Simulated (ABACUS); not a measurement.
# Electronic-structure run, with input and output: MoS2 (part 3 of 3)

Continued. System: MoS2 (P-3m1, 3 atoms in the cell). Method: Kohn-Sham DFT of a periodic cell, PBE, spin-orbit coupling, PseudoDojo NC FR 0.4 PBE standard, no spin polarisation (ABACUS 3.10.1); cutoff 1360.57 eV, 6×6×3 k-mesh, fermi-dirac of 0.05 eV. The structure derives from a Materials Project entry.

Geometry of the input (Å; fractional positions):
```
3.2275  0.0000  0.0000
-1.6137  2.7951  0.0000
0.0000  0.0000  6.3125
Mo 0.0000  0.0000  0.5000
S  0.6667  0.3333  0.7447
S  0.3333  0.6667  0.2553
```

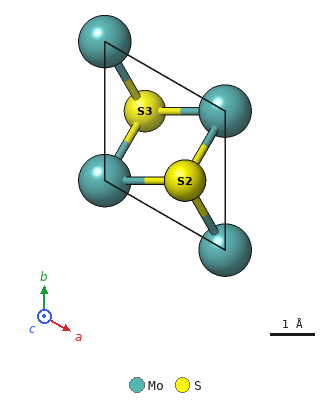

**Figure 1.** The structure (ball-and-stick view of the cell of the calculation, along the c axis; atoms are numbered from 1 in the order of the input).

### Output, continued
```
 2/108 kpoint (Cartesian) = 0.051640 0.029814 0.0000 (1633 pws)
       1       -51.5974     0.00925926
       2       -51.5974     0.00925926
       3       -27.3120     0.00925926
       4       -27.3120     0.00925926
       5       -24.8873     0.00925926
       6       -24.8873     0.00925926
       7       -24.8271     0.00925926
       8       -24.8271     0.00925926
       9       -4.20334     0.00925926
      10       -4.20334     0.00925926
      11       -3.08675     0.00925926
      12       -3.08675     0.00925926
      13        4.08528     0.00925926
      14        4.08528     0.00925926
      15        5.44943     0.00925926
      16        5.44943     0.00925926
      17        6.35699     0.00925926
      18        6.35699     0.00925926
      19        7.32273     0.00925926
      20        7.32273     0.00925926
      21        8.38047     0.00925926
      22        8.38047     0.00925926
      23        8.70376     0.00925926
      24        8.70376     0.00925926
      25        9.09502     0.00925926
      26        9.09502     0.00925926
      27        10.3879    7.99054e-05
      28        10.3879    7.99054e-05
      29        10.7315    8.35301e-08
      30        10.7315    8.35301e-08
      31        12.9064    1.07498e-26
      32        12.9064    1.07498e-26
      33        13.3544    1.37944e-30
      34        13.3544    1.37944e-30
      35        17.7405    1.10250e-68
      36        17.7405    1.10250e-68
      37        17.8709    8.12379e-70
      38        17.8709    8.12379e-70
      39        19.4534    1.45936e-83
      40        19.4534    1.45936e-83
      41        20.1334    1.81297e-89
      42        20.1334    1.81297e-89
      43        21.0726        0.00000
      44        21.0726        0.00000
      45        21.6086        0.00000
      46        21.6086        0.00000

 3/108 kpoint (Cartesian) = 0.10328 0.059629 0.0000 (1621 pws)
       1       -51.5817     0.00925926
       2       -51.5817     0.00925926
       3       -27.3654     0.00925926
       4       -27.3654     0.00925926
       5       -25.0055     0.00925926
       6       -25.0055     0.00925926
       7       -24.8238     0.00925926
       8       -24.8238     0.00925926
       9       -3.31773     0.00925926
      10       -3.31773     0.00925926
      11       -2.83497     0.00925926
      12       -2.83497     0.00925926
      13        4.48649     0.00925926
      14        4.48649     0.00925926
      15        4.95310     0.00925926
      16        4.95310     0.00925926
      17        5.57796     0.00925926
      18        5.57796     0.00925926
      19        6.30969     0.00925926
      20        6.30969     0.00925926
      21        7.53686     0.00925926
      22        7.53686     0.00925926
      23        8.25056     0.00925926
      24        8.25056     0.00925926
      25        8.69842     0.00925926
      26        8.69842     0.00925926
      27        10.9875    4.99454e-10
      28        10.9875    4.99454e-10
      29        11.2104    5.79179e-12
      30        11.2104    5.79179e-12
      31        13.6577    3.20069e-33
      32        13.6577    3.20069e-33
      33        13.8603    5.56776e-35
      34        13.8603    5.56776e-35
      35        16.9843    4.08325e-62
      36        16.9843    4.08325e-62
      37        17.3761    1.61327e-65
      38        17.3761    1.61327e-65
      39        18.4053    1.85395e-74
      40        18.4053    1.85395e-74
      41        20.3007        0.00000
      42        20.3007        0.00000
      43        20.4493        0.00000
      44        20.4493        0.00000
      45        20.9489        0.00000
      46        20.9489        0.00000

 4/108 kpoint (Cartesian) = 0.15492 0.089443 0.0000 (1636 pws)
       1       -51.5739     0.00925926
       2       -51.5739     0.00925926
       3       -27.3925     0.00925926
       4       -27.3925     0.00925926
       5       -25.0612     0.00925926
       6       -25.0612     0.00925926
       7       -24.8214     0.00925926
       8       -24.8214     0.00925926
       9       -3.04097     0.00925926
      10       -3.04097     0.00925926
      11       -2.37980     0.00925926
      12       -2.37980     0.00925926
      13        3.41406     0.00925926
      14        3.41406     0.00925926
      15        5.32739     0.00925926
      16        5.32739     0.00925926
      17        5.47283     0.00925926
      18        5.47283     0.00925926
      19        6.12140     0.00925926
      20        6.12140     0.00925926
      21        7.03336     0.00925926
      22        7.03336     0.00925926
      23        8.46557     0.00925926
      24        8.46557     0.00925926
      25        8.52998     0.00925926
      26        8.52998     0.00925926
      27        11.1135    4.01703e-11
      28        11.1135    4.01703e-11
      29        11.9354    2.91728e-18
      30        11.9354    2.91728e-18
      31        13.8535    6.37627e-35
      32        13.8535    6.37627e-35
      33        14.0523    1.19708e-36
      34        14.0523    1.19708e-36
      35        15.8868    1.39101e-52
      36        15.8868    1.39101e-52
      37        17.1447    1.65110e-63
      38        17.1447    1.65110e-63
      39        18.5885    4.75640e-76
      40        18.5885    4.75640e-76
      41        19.2166    1.66533e-81
      42        19.2166    1.66533e-81
      43        19.3130    2.42214e-82
      44        19.3130    2.42214e-82
      45        19.8385    6.60705e-87
      46        19.8385    6.60705e-87

 5/108 kpoint (Cartesian) = 0.20656 0.11926 0.0000 (1663 pws)
       1       -51.5817     0.00925926
       2       -51.5817     0.00925926
       3       -27.3654     0.00925926
       4       -27.3654     0.00925926
       5       -25.0055     0.00925926
       6       -25.0055     0.00925926
       7       -24.8238     0.00925926
       8       -24.8238     0.00925926
       9       -3.31773     0.00925926
      10       -3.31773     0.00925926
      11       -2.83497     0.00925926
      12       -2.83497     0.00925926
      13        4.48649     0.00925926
      14        4.48649     0.00925926
      15        4.95310     0.00925926
      16        4.95310     0.00925926
      17        5.57796     0.00925926
      18        5.57796     0.00925926
      19        6.30969     0.00925926
      20        6.30969     0.00925926
      21        7.53686     0.00925926
      22        7.53686     0.00925926
      23        8.25056     0.00925926
      24        8.25056     0.00925926
      25        8.69842     0.00925926
      26        8.69842     0.00925926
      27        10.9875    4.99454e-10
      28        10.9875    4.99454e-10
      29        11.2104    5.79179e-12
      30        11.2104    5.79179e-12
      31        13.6577    3.20069e-33
      32        13.6577    3.20069e-33
      33        13.8603    5.56776e-35
      34        13.8603    5.56776e-35
      35        16.9843    4.08325e-62
      36        16.9843    4.08325e-62
      37        17.3761    1.61327e-65
      38        17.3761    1.61327e-65
      39        18.4053    1.85395e-74
      40        18.4053    1.85395e-74
      41        20.3007        0.00000
      42        20.3007        0.00000
      43        20.4493        0.00000
      44        20.4493        0.00000
      45        20.9489        0.00000
      46        20.9489        0.00000

 6/108 kpoint (Cartesian) = 0.25820 0.14907 0.0000 (1683 pws)
       1       -51.5974     0.00925926
       2       -51.5974     0.00925926
       3       -27.3120     0.00925926
       4       -27.3120     0.00925926
       5       -24.8873     0.00925926
       6       -24.8873     0.00925926
       7       -24.8271     0.00925926
       8       -24.8271     0.00925926
       9       -4.20334     0.00925926
      10       -4.20334     0.00925926
      11       -3.08675     0.00925926
      12       -3.08675     0.00925926
      13        4.08528     0.00925926
      14        4.08528     0.00925926
      15        5.44943     0.00925926
      16        5.44943     0.00925926
      17        6.35699     0.00925926
      18        6.35699     0.00925926
      19        7.32273     0.00925926
      20        7.32273     0.00925926
      21        8.38047     0.00925926
      22        8.38047     0.00925926
      23        8.70376     0.00925926
      24        8.70376     0.00925926
      25        9.09502     0.00925926
      26        9.09502     0.00925926
      27        10.3879    7.99054e-05
      28        10.3879    7.99054e-05
      29        10.7315    8.35301e-08
      30        10.7315    8.35301e-08
      31        12.9064    1.07498e-26
      32        12.9064    1.07498e-26
      33        13.3544    1.37944e-30
      34        13.3544    1.37944e-30
      35        17.7405    1.10250e-68
      36        17.7405    1.10250e-68
      37        17.8709    8.12379e-70
      38        17.8709    8.12379e-70
      39        19.4534    1.45936e-83
      40        19.4534    1.45936e-83
      41        20.1334    1.81297e-89
      42        20.1334    1.81297e-89
      43        21.0726        0.00000
      44        21.0726        0.00000
      45        21.6086        0.00000
      46        21.6086        0.00000

[... levels at 102 further k points ...]

-------------------------------------------------------------------------------------------
       Total Magnetism (uB)                    x                    y                    z
-------------------------------------------------------------------------------------------
                        Mo1         0.0000000000         0.0000000000         0.0000000000
                         S1         0.0000000000         0.0000000000         0.0000000000
                         S2         0.0000000000         0.0000000000         0.0000000000
-------------------------------------------------------------------------------------------

-------------------------------------------------------------------------------------------
       Total Magnetism (uB)       Magnitude (uB)       Polar (degree)     Azimuth (degree)
-------------------------------------------------------------------------------------------
                        Mo1         0.0000000000                 -nan         0.0000000000
                         S1         0.0000000000                 -nan         0.0000000000
                         S2         0.0000000000                 -nan         0.0000000000
-------------------------------------------------------------------------------------------

 correction force for each atom along direction 1 is -9.12927e-15
 correction force for each atom along direction 2 is -5.65510e-15
 correction force for each atom along direction 3 is 7.44775e-15
------------------------------------------------------------------------------------------
 TOTAL-FORCE (eV/Angstrom)
------------------------------------------------------------------------------------------
                       Mo1         0.0000000000         0.0000000000         0.0000000000
                        S1         0.0000000000         0.0000000000         0.4717395090
                        S2         0.0000000000         0.0000000000        -0.4717395090
------------------------------------------------------------------------------------------

----------------------------------------------------------------
 TOTAL-STRESS (KBAR)
----------------------------------------------------------------
        20.9516695937        -0.0000000371        -0.0000001276
        -0.0000000371        20.9516711915        -0.0000002860
        -0.0000001276        -0.0000002860        46.6933353719
----------------------------------------------------------------
 TOTAL-PRESSURE: 29.532225 KBAR

 --------------------------------------------
 !FINAL_ETOT_IS -2514.2626430833647646 eV
 --------------------------------------------
```

### Standard output
```
ABACUS v3.10.1

Local thread limit: 192
               Atomic-orbital Based Ab-initio Computation at UStc

%%%%%%%%%%%%%%%%%%%%%%%%%%%%%%%%%%%%%%%%%%%%%%%%%%%%%%%%%%%%%%%%%%%%%%%%%%%%%%%%%%%%%%%%%%%%%%%%%%%%%%%%%
 Warning: the number of valence electrons in pseudopotential > 6 for Mo: [Kr] 4d5 5s1
 Pseudopotentials with additional electrons can yield (more) accurate outcomes, but may be less efficient.
 If you're confident that your chosen pseudopotential is appropriate, you can safely ignore this warning.
%%%%%%%%%%%%%%%%%%%%%%%%%%%%%%%%%%%%%%%%%%%%%%%%%%%%%%%%%%%%%%%%%%%%%%%%%%%%%%%%%%%%%%%%%%%%%%%%%%%%%%%%%

 UNIFORM GRID DIM        : 40 * 40 * 75
 UNIFORM GRID DIM(BIG)   : 8 * 8 * 15
 ---------------------------------------------------------
 Self-consistent calculations for electrons
 ---------------------------------------------------------
 SPIN    KPOINTS         PROCESSORS  THREADS     NBASE
 4       108             4           4           104
 ---------------------------------------------------------
 Use Systematically Improvable Atomic bases
 ---------------------------------------------------------
 ELEMENT ORBITALS        NBASE       NATOM       XC
 Mo      3s2p2d1f-7au    26          1
 S       2s2p1d-7au      13          2
 ---------------------------------------------------------
 Initial plane wave basis and FFT box
 ---------------------------------------------------------
 -------------------------------------------
 SELF-CONSISTENT :
 -------------------------------------------
 START CHARGE      : atomic
 ITER     TMAGX      TMAGY      TMAGZ       AMAG        ETOT/eV          EDIFF/eV         DRHO
 GV1     -3.02e-16  -3.84e-17  -6.71e-16   4.03e-15  -2.51237857e+03   0.00000000e+00   1.0686e-01
 GV2      3.50e-16   7.18e-16   1.17e-15   3.54e-15  -2.51355461e+03  -1.17604630e+00   7.0137e-02
 GV3     -2.80e-16  -1.04e-16  -1.76e-15   3.07e-15  -2.51417005e+03  -6.15436162e-01   3.1942e-02
 GV4      5.31e-16  -3.54e-16   2.13e-16   2.68e-15  -2.51423687e+03  -6.68172205e-02   1.1740e-02
 GV5      3.91e-16   4.67e-17  -1.99e-15   1.07e-14  -2.51425985e+03  -2.29841554e-02   5.2327e-03
 GV6      7.00e-16   5.36e-16   5.40e-16   2.82e-15  -2.51426261e+03  -2.76116562e-03   5.1638e-04
 GV7     -4.22e-16   6.23e-16  -6.49e-16   2.52e-15  -2.51426264e+03  -2.93314270e-05   1.1500e-04
 GV8     -1.04e-15   6.47e-16   8.52e-17   3.52e-15  -2.51426264e+03   1.08507774e-06   1.6004e-04
 GV9      1.50e-16  -8.45e-17   6.39e-16   2.30e-15  -2.51426264e+03  -2.17891572e-06   1.9065e-05
 GV10    -1.07e-16   2.85e-16  -1.26e-15   2.49e-15  -2.51426264e+03  -2.19489328e-08   3.6772e-06
 GV11    -7.03e-16   2.45e-16  -1.41e-15   5.18e-15  -2.51426264e+03   2.81515558e-10   6.2315e-07
 GV12     3.27e-16   7.31e-16  -7.26e-17   2.53e-15  -2.51426264e+03  -8.49187041e-10   1.8637e-07
 GV13    -6.46e-17   2.79e-16   1.97e-15   3.18e-15  -2.51426264e+03  -2.91182988e-10   1.0515e-08
----------------------------------------------------------------
 TOTAL-STRESS (KBAR)
----------------------------------------------------------------
        20.9516695937        -0.0000000371        -0.0000001276
        -0.0000000371        20.9516711915        -0.0000002860
        -0.0000001276        -0.0000002860        46.6933353719
----------------------------------------------------------------
 TOTAL-PRESSURE: 29.532225 KBAR
```

### Key numbers

- outcome: converged
- space group (tolerance 0.01 Å): P-3m1 (164)
- electrons treated: 26
- free energy: −2514.2626 eV
- Fermi energy of the self-consistent step: 10.151 eV
- gap on the k-point mesh: none (metallic)
- pressure: 2.95 GPa
- largest force (length of the vector): 0.472 eV/Å
- hardware: 4 threads of Intel Xeon (Sapphire Rapids), 16 GiB of memory available, shared host

### Remarks

Points of doubt noted for this run: home made orbitals.
